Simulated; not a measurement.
## Electronic structure of TlS in real space

Input file:

```
crystal:
  lattice:
    - [3.595635, 0.0, 0.0]
    - [0.0, 3.595635, 0.0]
    - [0.0, 0.0, 3.595635]
  atoms:
    - { symbol: Tl, position: [0.5, 0.5, 0.5] }
    - { symbol: S, position: [0.0, 0.0, 0.0] }
hamiltonian:
  xc:
    exchange: pbe
    correlation: pbe
    exx: { coeff: 0.25, omega: 0.15 }
  pseudopotentials: { kind: paw }
kpoints:
  mp_grid: { grid: [4, 4, 4] }
scf:
  occupations: { method: fermi_dirac, width: 0.05 }
output:
  forces: true
  stress: true
  eigenvalues: true
  write_density: true
  write_potential: true
  elf: true
  volumetric_format: npy
```

Launched as:

```sh
dft run input.yaml --threads 2 --pin off --max-ram 5632MiB --backend cpu --events-out ev --progress --plain --runs-dir out
```

Below, planes, directions and counts refer to the conventional cell (a = 3.60 Å, b = 3.60 Å, c = 3.60 Å, α = 90.00°, β = 90.00°, γ = 90.00°).

Space group Pm-3m; a cell that goes back to a database of computed crystals (as listed there, or changed since), not necessarily the ambient phase.

Level of theory: Kohn-Sham DFT of a periodic cell, HSE06 form with a typed share of exact exchange, built-in PAW.

The density is the valence pseudo-density of a PAW calculation; it isn't the true density close to the nuclei.

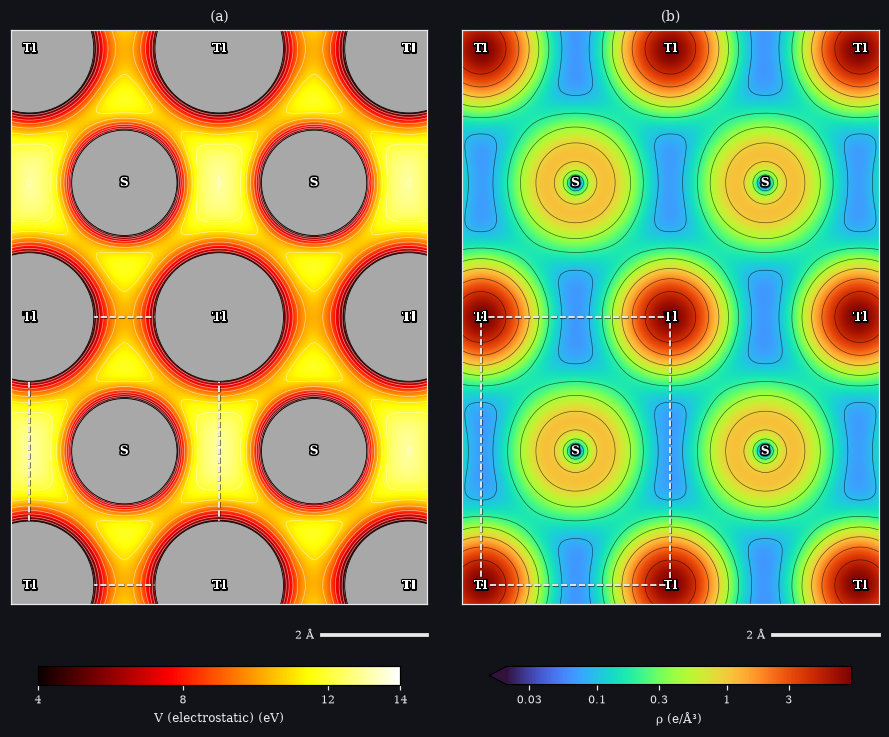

Figure 1. (a) electrostatic potential (local pseudopotential plus Hartree) felt by an electron; (b) valence charge density (pseudo) on the (101) plane of the conventional cell. Grey discs cover the atomic cores in the potential map.

Interpret the plot.

The section cuts through Tl and S sites. Tl–S (3.11 Å): the density is about 0.17 e/Å³ at the midpoint. Between the atoms the lowest density in this plane is 0.07 e/Å³. Outside the cores the potential energy rises away from the atoms and is highest about 1.8 Å from the nearest atoms; its zero is arbitrary.

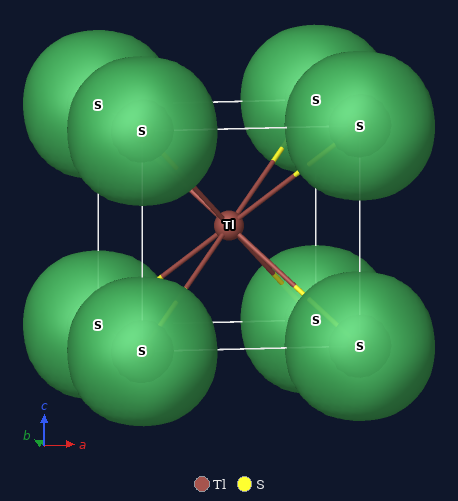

Figure 2. Isosurface of the electron localisation function at 0.65 (green), seen slightly off an axis. Core shells and regions of very low density are left out. Sticks mark near contacts.

What do the ELF domains correspond to?

The surface consists of one region wrapped around S (its valence shell), counted in one cell of 2 atoms. Any copies at cell faces, edges or corners count once. Profiles from the grid: Tl–S (3.11 Å): the ELF peaks at about 0.85 in the valence shell of S, 0.9 Å from its nucleus, and drops to about 0.15 between the two atoms.

Does the calculation give a band gap?

It is gapless in this calculation (a metal or semimetal).

Run time: a run of the calculation behind this (2 atoms in its input) took 6.8 s (wall time) on 2 threads of Arm Neoverse V2, with a peak memory of 0.67 GiB. The host was shared, so the time is rough. The program was a development build.
